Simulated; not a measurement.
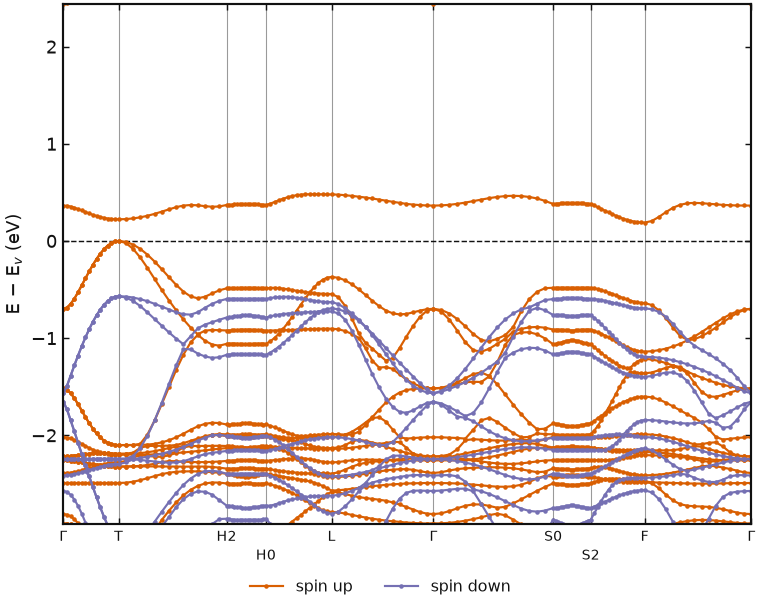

Band structure. Energies are counted from the top of the valence band. The path runs straight from each named point to the next.

> Which system does the plot belong to?
A. LaBi, space group Fm-3m (No. 225), 2 atoms in the cell; r2SCAN
B. Ti, space group Fm-3m (No. 225), 1 atom in the cell, a structure borrowed from another compound; r2SCAN+SOC
C. Mn2As2O7, space group C2/m, 11 atoms in the cell, a structure borrowed from another compound; r2SCAN, no spin polarisation
D. EuCuO2, space group R-3m (No. 166), 4 atoms in the cell; PBE+U

D. The bands leave a gap. The gap along this path is 0.19 eV, from the valence-band top at T to the conduction-band bottom at F; the smallest direct gap, at T, is only slightly larger at 0.22 eV. The top filled level has spin up and the bottom empty one spin up. A rhombohedral lattice: the path Γ–T–H2–H0–L–Γ–S0–S2–F–Γ runs through the special points of its Brillouin zone.

Method: DFT with PBE, PAW plane waves, Ueff = 3.35 eV on Cu d; Ueff = 2.55 eV on Eu f, spin-polarised, 6×6×6 k mesh, 420 eV cutoff.

The atoms aren't at rest in this cell (largest force 0.5 eV/Å), so the relaxed material can differ. Spin-orbit coupling is left out, which matters for Eu.

Time and hardware: 4 timed runs behind this took 13 to 98 s of wall time each, on 1 to 2 threads of Arm Neoverse V2 or Intel Xeon 6975P-C (Granite Rapids). Launch command of the longest: `dft run input.yaml --threads 1 --pin off --max-ram 2560MiB --backend cpu --events-out ev --progress --plain --runs-dir out`. The hosts were shared, so the times are rough. The program was a development build.
